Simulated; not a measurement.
```
CELL_PARAMETERS angstrom
0.00000 -5.64328 4.07827
-5.64328 0.00000 -4.07827
5.64328 0.00000 -4.07827
ATOMIC_POSITIONS crystal
Ti 0.25000 0.00000 0.75000
Ti 0.75000 0.25000 0.00000
Ti 0.25000 0.25000 0.50000
Ti 0.25000 0.75000 0.00000
Ti 0.75000 0.00000 0.25000
Ti 0.75000 0.50000 0.75000
Ti 0.25000 0.50000 0.25000
Ti 0.75000 0.75000 0.50000
Al 0.00000 0.00000 0.00000
Al 0.50000 0.25000 0.25000
Al 0.00000 0.25000 0.75000
Al 0.00000 0.75000 0.25000
Al 0.50000 0.00000 0.50000
Al 0.50000 0.50000 0.00000
Al 0.00000 0.50000 0.50000
Al 0.50000 0.75000 0.75000
```

Space group P4/mmm; a structure from a database of computed crystals, not necessarily the ambient phase; computed without spin polarisation.

Theory: DFT PBE, scalar-relativistic, plane waves, PAW.

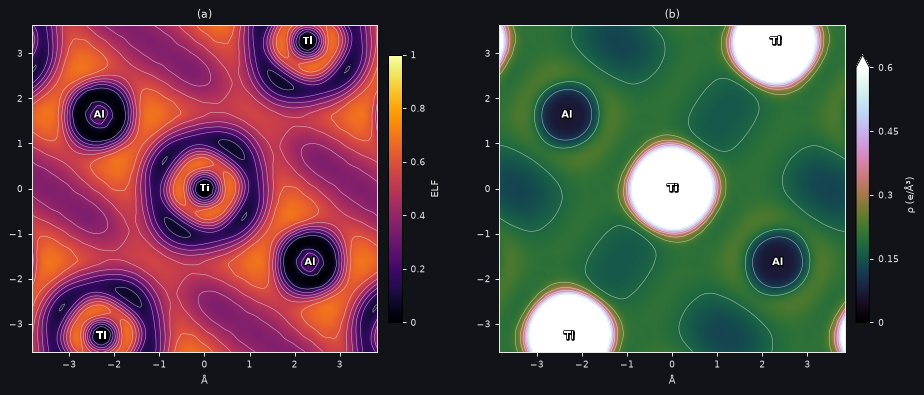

TiAl. (a) electron localisation function; (b) valence pseudo-density on the (010) plane of the calculation cell.

The density is the valence pseudo-density of a PAW calculation; it isn't the true density close to the nuclei.

> What does the map show?

The plane passes through Ti and Al nuclei.
Ti–Al (2.85 Å): ρ at the midpoint is about 0.2 e/Å³; the ELF is about 0.35 at the midpoint.
Between the atoms the lowest density in this plane is 0.13 e/Å³.
The features right at Ti lie inside the PAW spheres, where the map follows smoothed inner orbitals and isn't to be read closely.

> Does the calculation give a band gap?

It has no gap at the Fermi level in this calculation.

Timing: a run of the PBE single point behind this (16 atoms in its input) took 15 s (wall time) on 4 threads of Intel Xeon at 2.5 GHz (Skylake/Cascade Lake), with a peak memory of 0.96 GiB. Command: `dft run input.yaml --threads 4 --pin off --max-ram 10240MiB --backend cpu --events-out ev --progress --plain --runs-dir out`. The host was shared, so the time is rough. The program was a development build.
